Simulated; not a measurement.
# TaNi3 (I4/mmm): a series of runs

One crystal, TaNi3, is run at these levels: PBEsol; tasks: phonons, elastic constants.

All numbers are computed with an electronic-structure code; they aren't measurements. Logs are shortened: lines on timing, memory, paths and dates and some standing lists are left out, and cuts for length are marked.

## (1) The structure

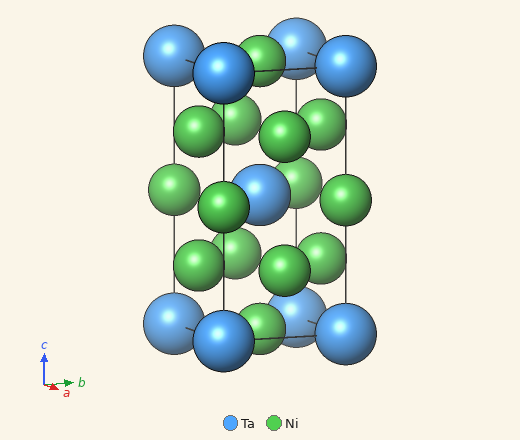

The structure, seen slightly off an axis (tantalum blue, nickel green).

## (2) Phonons, PBEsol, collinear spin, ferromagnetic start

input.yaml reads:

```yaml
crystal:
  lattice:
    - [-1.8135, 1.8135, 3.7275]
    - [1.8135, -1.8135, 3.7275]
    - [1.8135, 1.8135, -3.7275]
  atoms:
    - { symbol: Ta, position: [0.0, 0.0, 0.0] }
    - { symbol: Ni, position: [0.5, 0.5, 0.0], spin: 1.0 }
    - { symbol: Ni, position: [0.25, 0.75, 0.5], spin: 1.0 }
    - { symbol: Ni, position: [0.75, 0.25, 0.5], spin: 1.0 }
hamiltonian:
  xc: pbesol
  pseudopotentials: { kind: paw }
magnetization:
  spin_polarized: true
kpoints:
  mp_grid: { grid: [10, 10, 10] }
scf:
  occupations: { method: fermi_dirac, width: 0.05 }
phonons:
  method: dfpt
```

Potentials or basis: built-in PAW.

Run with:

```sh
$ dft run input.yaml --threads 2 --pin off --max-ram 5632MiB --backend cpu --events-out ev --progress --plain --runs-dir out
```

What it wrote:

```text
Warning: RAYON_NUM_THREADS=2 ignored (pool sized by the plan → 2); use --threads N
zone centre: on kpoints.mp_grid the ground state, and the responses unless they are solved on pairs of k-points, stand on 171 of the mesh's 1000 k-points, reduced under 4 symmetry operations, with k and −k counted as one. Each operation leaves every solved displacement unchanged or reverses it
Engine: dft, x86_64-unknown-linux-gnu
Pseudopotentials: kind: paw
Pseudopotential: Ta, paw, valence charge 13, recommended cutoff 420 eV (normal), Ta.paw
Pseudopotential: Ni, paw, valence charge 18, recommended cutoff 420 eV (normal), Ni.paw
Functional definition: PBEsol
  exchange = pbesol_x
  correlation = pbesol_c
Crystal: 4 atoms, lattice volume = 49.036 Å³
Basis set: ecut = 420 eV, 977 PW (Γ), exchange–correlation on 64×64×64 points (8 copies of the dense FFT grid, shifted against one another)
Bands: 42, of which v1, the nominal top of the filled ones, is band 34 counted from 1 (33 counted from 0)
Symmetry: 16 space group operations
Space group: I4/mmm (ITA 139), of the structure as read, at distance tolerance 3.7e-5 Å
Magnetic group: BNS 139.531 (UNI 1191), of the structure as read, at distance tolerance 3.7e-5 Å
k-points: 102 of 1000
Non-local potential: Ta, projectors of the file, l = 0: 3, l = 1: 2, l = 2: 2, l = 3: 1
Non-local potential: Ni, projectors of the file, l = 0: 3, l = 1: 2, l = 2: 3, l = 3: 1
PAW form: soft (Blöchl's): semilocal exchange-correlation on the pseudo side does not see the compensation charge
PAW frozen core: Ta, regenerated for the run's functional, and the local potential with it (the file was generated under x = pbe(κ = 0.804, μ = 0.2195149727645171), c = pbe(β = 0.06672455060314922))
PAW frozen core: Ni, regenerated for the run's functional, and the local potential with it (the file was generated under x = pbe(κ = 0.804, μ = 0.2195149727645171), c = pbe(β = 0.06672455060314922))
PAW one-centre angular grid: Ta, 590 points (default); XC on 64 Gauss nodes
PAW one-centre angular grid: Ni, 590 points (default); XC on 64 Gauss nodes
Initial density: superposition of atomic densities (chi_scale 0.1, normalization cell)
Starting moments: Σ|m| = 3 μB on 3 of 4 sites
Initial wavefunctions: pseudopotential atomic-orbital guess
Functional: x = pbesol(κ = 0.804, μ = 0.12345679012345678), c = pbesol(β = 0.046)
SCF 1 converged in 12 iterations: F = -27222.948711 eV  dr2 = 5.49e-8
Bands: 41, of which v1, the nominal top of the filled ones, is band 34 counted from 1 (33 counted from 0)
k-points: 171 of 1000 (irreducible under 4 space group operations, time reversal used)
Initial density: read from a saved state, or passed on in memory by an earlier SCF of this step, an earlier step, the calling program or the single point that the run made first
Stability of the state it starts from, as read at its close in the collinear treatment: not read negative (Ritz values of 1 − χ₀K, real part plus size of imaginary part, from 0.81 to 1.1, by its mixing steps under the symmetry group of the SCF that read it); its run was given moments
iter 1 solved again at ethr=9.46e-8 eV; its pass at ethr=3.10e-3 eV (dr2=6.34e-5 eV) is discarded
SCF iter   1: F=—  HF=-27222.948710 eV  |F-HF|=—  |Δ(HF+E_count)|=         —  Δρ=6.49e-6 (↑6.49e-6 ↓6.49e-6)  dr2=6.34e-8  dr2_m=0.00e0  M=0.000 μB ∫|m|=0.000 μB  β_m=0.30  ethr=9.46e-8  ⟨swp⟩=3.1  Hψ=43071  notcnv=0
preconditioner: auto → Kerker (q_TF=auto, 2.874 Å⁻¹)  [metal: Δε(μ)=0.029 eV  Ē_g=6.241 eV  σ=0.050 eV  W_gap=0.14  n_scr=14 (ndim 8)  ℏωp=31.4 eV  f_vac=0.000  D(μ)=1.34/eV (n_scr^D=10)]
spin=Collinear: Kerker preconditioning applied to the charge; magnetization (m = ρ↑ − ρ↓) channel mixes plain (no charge-response kernel on spin).
SCF iter   2: F=—  HF=-27222.948711 eV  |F-HF|=—  |Δ(HF+E_count)|=   1.17e-6  Δρ=6.17e-6 (↑6.17e-6 ↓6.17e-6)  dr2=5.08e-8  dr2_m=0.00e0  M=0.000 μB ∫|m|=0.000 μB  β_m=0.23  ethr=9.46e-11  ⟨swp⟩=2.4  Hψ=13265  notcnv=0
SCF iter   3: F=—  HF=-27222.948711 eV  |F-HF|=—  |Δ(HF+E_count)|=   4.13e-9  Δρ=9.72e-7 (↑9.72e-7 ↓9.72e-7)  dr2=1.35e-9  dr2_m=0.00e0  M=0.000 μB ∫|m|=0.000 μB  β_m=0.21  ethr=7.58e-11  ⟨swp⟩=1.4  Hψ=7107  notcnv=0
SCF iter   4: F=—  HF=-27222.948711 eV  |F-HF|=—  |Δ(HF+E_count)|=  1.35e-10  Δρ=4.50e-7 (↑4.50e-7 ↓4.50e-7)  dr2=3.39e-10  dr2_m=0.00e0  M=0.000 μB ∫|m|=0.000 μB  β_m=0.51  ethr=2.02e-12  ⟨swp⟩=1.4  Hψ=7703  notcnv=0
SCF iter   5: F=—  HF=-27222.948711 eV  |F-HF|=—  |Δ(HF+E_count)|=  6.91e-11  Δρ=5.74e-7 (↑5.74e-7 ↓5.74e-7)  dr2=4.40e-10  dr2_m=0.00e0  M=0.000 μB ∫|m|=0.000 μB  β_m=0.60  ethr=1.00e-12  ⟨swp⟩=2.0  Hψ=12055  notcnv=0
SCF iter   6: F=—  HF=-27222.948711 eV  |F-HF|=—  |Δ(HF+E_count)|=  3.64e-11  Δρ=3.40e-7 (↑3.40e-7 ↓3.40e-7)  dr2=1.73e-10  dr2_m=0.00e0  M=0.000 μB ∫|m|=0.000 μB  β_m=0.80  ethr=1.00e-12  ⟨swp⟩=1.0  Hψ=7013  notcnv=0
SCF iter   7: F=-27222.948711 eV  HF=-27222.948711 eV  |F-HF|=0.00e0  |Δ(HF+E_count)|=  2.18e-11  Δρ=3.63e-8 (↑3.63e-8 ↓3.63e-8)  dr2=1.63e-12  dr2_m=0.00e0  M=0.000 μB ∫|m|=0.000 μB  ethr=1.00e-12  ⟨swp⟩=4.2  Hψ=32413  notcnv=0
SCF 2 converged in 7 iterations: F = -27222.948711 eV  dr2 = 1.63e-12
DFPT response loops at Γ: preconditioner auto → Kerker (q_TF=auto, 2.874 Å⁻¹) (partly filled bands, converged f_vac=0.000); β = 1.00, the filter's whole step (`scf.mixing.beta` (0.30) is not read by the response loops under this deck's `scf.mixing.preconditioner`; to damp them name `kerker` or `kerker_dos`, under which they read `scf.mixing.beta`, and type it under 1.00, their step now; both keys bind the ground state too); Broyden in place of MSR1
SCF converged after 7 iterations
Magnetization: 0.0000 μB (33.5000 up, 33.5000 down)
Absolute magnetization: 0.0000 μB (∫|ρ↑−ρ↓|)
Spin contamination: 0.0000 ħ² per cell (⟨S²⟩ above its minimum at these occupations)
Per-site moments (μB) at R_I (Å): [(0.0, 1.0579289718374882), (0.0, 1.0579289718374882), (0.0, 1.0579289718374882), (0.0, 1.0579289718374882)]
Free energy (F): -27222.948711 eV
Harris-Foulkes:  -27222.948711 eV  (|F-HF|=0.00e0)
Internal energy: -27222.937100 eV  (E = F + TS)
E sigma→0 (E₀):  -27222.942905 eV
Entropy (-TS):   -0.011611 eV (-2.903 meV/atom)
Fermi energy:    19.184206 eV
--- Per-component energies (eV) ---
  E_band       = -911.880962
  E_kinetic    = 1217.110426
  E_local      = -11426.158573  (includes V_loc(G=0)·N_el)
  E_nonlocal   = 1922.748573
  E_hartree    = 4795.783771
  E_xc         = -472.109248
  E_vxc        = -534.034868  (∫ρ·V_xc dr)
  E_paw        = -13055.648995  (= ΣΔE_a)
  E_vpaw       = -1683.115797  (= ΣTr[D̂ρ^β])
  E_aug_tail   = 0.001642  (compensation charges beyond the density's cutoff)
  E_ewald      = -10205.470208
  E_core_change = 0.805513  (= ΣΔE_core)
  E_smearing   = -0.011611  (= −TS)
  E_closure    = 0.000000  (closes the sum)
  Σ components = -27222.948711   (vs F -27222.948711, Δ=0.00e0)
--- Band table (eV; the first three rows and the last of 342) ---
  k-point 0 ↑: bands = ["-83.8392", "-83.8212", "-83.8166", "-48.8864", "-44.4741", "-44.4741", "-44.4293", "-44.4043", "-44.3790", "-44.3790", "-44.3005", "-44.3005", "-44.1676", "-15.3916", "-15.3916", "-15.3882", "9.9799", "14.2665", "14.8340", "15.0518", "15.7832", "16.3964", "16.3964", "16.5210", "16.5210", "16.9517", "17.2490", "17.2490", "17.7093", "17.9592", "18.2853", "18.8595", "20.2901", "20.3084", "20.4875", "20.4875", "21.2162", "22.9090", "26.8183", "26.8183", "27.5600"]
  k-point 1 ↑: bands = ["-83.8384", "-83.8213", "-83.8174", "-48.8864", "-44.4763", "-44.4738", "-44.4278", "-44.4029", "-44.3805", "-44.3711", "-44.3086", "-44.3000", "-44.1678", "-15.4021", "-15.3979", "-15.3877", "10.2679", "14.4448", "15.0317", "15.1620", "15.8816", "16.0911", "16.3460", "16.5258", "16.6079", "17.0233", "17.1717", "17.2796", "17.7351", "17.9620", "18.2202", "18.7371", "19.3194", "20.0807", "20.3430", "20.4411", "22.0767", "22.5863", "26.7154", "26.8668", "27.2006"]
  k-point 2 ↑: bands = ["-83.8361", "-83.8217", "-83.8192", "-48.8861", "-44.4815", "-44.4733", "-44.4236", "-44.3995", "-44.3843", "-44.3502", "-44.3298", "-44.2987", "-44.1682", "-15.4263", "-15.4144", "-15.3866", "11.0872", "14.8928", "15.4029", "15.4235", "15.5835", "15.9137", "16.1670", "16.7438", "16.8560", "17.1040", "17.1652", "17.4003", "17.5834", "17.9144", "18.0552", "18.1500", "18.5919", "19.6108", "20.1837", "20.3325", "21.0005", "23.8415", "25.8842", "25.9720", "27.0051"]
  k-point 170 ↓: bands = ["-83.8318", "-83.8286", "-83.8167", "-48.8885", "-44.4799", "-44.4799", "-44.4174", "-44.4033", "-44.3715", "-44.3715", "-44.3023", "-44.3023", "-44.1770", "-15.4077", "-15.3905", "-15.3905", "12.4266", "13.2909", "13.8357", "14.7851", "15.0889", "15.0889", "15.8353", "16.1278", "17.1949", "17.7432", "17.7432", "17.7545", "18.2633", "18.2633", "18.3642", "18.4175", "18.8586", "20.8450", "21.6823", "21.7675", "21.7675", "22.1356", "22.1356", "22.7342", "29.6752"]
--- Phonons (Γ-DFPT): 6 representative perturbations + reference, on 171 of 1000 k-points (Σ response iterations 39) ---
  k mesh reduced under 4 symmetry operations, with k and −k counted as one. Each operation leaves every solved displacement unchanged or reverses it
  ASR residual: 6.592e-4 → 0.000e0 eV/Å²; symmetrization residual: 2.146e-5 eV/Å²
  ASR residual per site (eV/Å²): 3.70e-4 3.16e-4 6.59e-4 6.59e-4
  Γ frequencies (cm⁻¹): 0.00 0.00 0.00 156.55 176.91 176.91 203.95 203.95 210.87 221.42 239.49 239.49
  non-analytic LO–TO correction: not included (Born effective charges unavailable; polar crystals: no LO–TO splitting at Γ)
```

Wall time 6.3 min (2 threads of Intel Xeon Platinum 8488C (Sapphire Rapids), shared host); peak memory 2 GiB.

Results:

```
Free energy                   : -27222.9487 eV
Band gap on the k mesh        : none (metal or under the smearing width)
Net moment                    : 0.00 μB per cell
Absolute moment               : 0.00 μB per cell
Highest phonon frequency at Γ : 239 cm⁻¹
```

Phonon frequencies in cm⁻¹ (negative: imaginary):
```csv
q point,frequencies
"(0.000, 0.000, 0.000)",0 0 0 157 177 177 204 204 211 221 239 239
```

Caveat: the PAW data sets come from PBE, with cores solved anew for the run's functional, which leaves a small shift of forces and pressure. Spin-orbit coupling is left out, which matters for the levels of Ta.

## (3) Elastic constants, PBEsol, collinear spin, ferromagnetic start

Edit input.yaml of step 2 so:

```diff
@@ -19,3 +19,7 @@
   occupations: { method: fermi_dirac, width: 0.05 }
-phonons:
-  method: dfpt
+output:
+  forces: true
+  stress: true
+elastic:
+  mode: clamped_ion
+  stencil: two_point
```

Potentials or basis: built-in PAW.

Run with:

```sh
$ dft run input.yaml --threads 2 --pin off --max-ram 5632MiB --backend cpu --events-out ev --progress --plain --runs-dir out
```

It took 2 min on 2 threads of Intel Xeon Platinum 8488C (Sapphire Rapids), shared host; peak memory 1.1 GiB.

It converged, with:

| Quantity | Value |
| --- | --- |
| Free energy | -27222.9487 eV |
| Pressure | -6.8 GPa |
| Band gap on the k mesh | none (metal or under the smearing width) |
| Net moment | 0.00 μB per cell |
| Absolute moment | 0.00 μB per cell |
| Voigt bulk modulus | 215 GPa |

Stress tensor (GPa, compression positive):
```
-7.00  0.00  0.00
 0.00 -7.00  0.00
 0.00  0.00 -6.34
```

Levels at points of the mesh, in eV from the Fermi level:
Spin up:
```
              k point  band 30  band 31  band 32  band 33  band 34  band 35  band 36  band 37
   (0.00, 0.00, 0.00)    -1.23    -0.90    -0.32     1.11     1.12     1.30     1.30     2.03
  (0.00, 0.00, -0.50)    -1.28    -1.16    -0.71    -0.31     0.16     0.88     0.97     1.44
  (0.00, -0.50, 0.00)    -1.42    -1.36    -0.92    -0.76    -0.46     0.31     1.93     2.37
(-0.50, -0.50, -0.50)    -0.92    -0.82    -0.77    -0.33     1.66     2.50     2.58     2.58
```
Spin down:
```tsv
k point	band 31	band 32	band 33	band 34	band 35	band 36
(0.00, 0.00, 0.00)	-0.90	-0.32	1.11	1.12	1.30	1.30
(0.00, 0.00, -0.50)	-1.16	-0.71	-0.31	0.16	0.88	0.97
(0.00, -0.50, 0.00)	-1.36	-0.92	-0.76	-0.46	0.31	1.93
(-0.50, -0.50, -0.50)	-0.82	-0.77	-0.33	1.66	2.50	2.58
```

Elastic tensor in Voigt notation (GPa, ions clamped, in the Cartesian axes of the cell as first typed):
```
298 186 161   0   0   0
186 298 161   0   0   0
162 162 318   0   0   0
  0   0   0 125   0   0
  0   0   0   0 125   0
  0   0   0   0   0 126
```

Caveat: the cell is more than 3 GPa from zero pressure, which shifts response properties; elastic constants of metals need much finer meshes, so these are rough; the PAW data sets come from PBE, with cores solved anew for the run's functional, which leaves a small shift of forces and pressure.
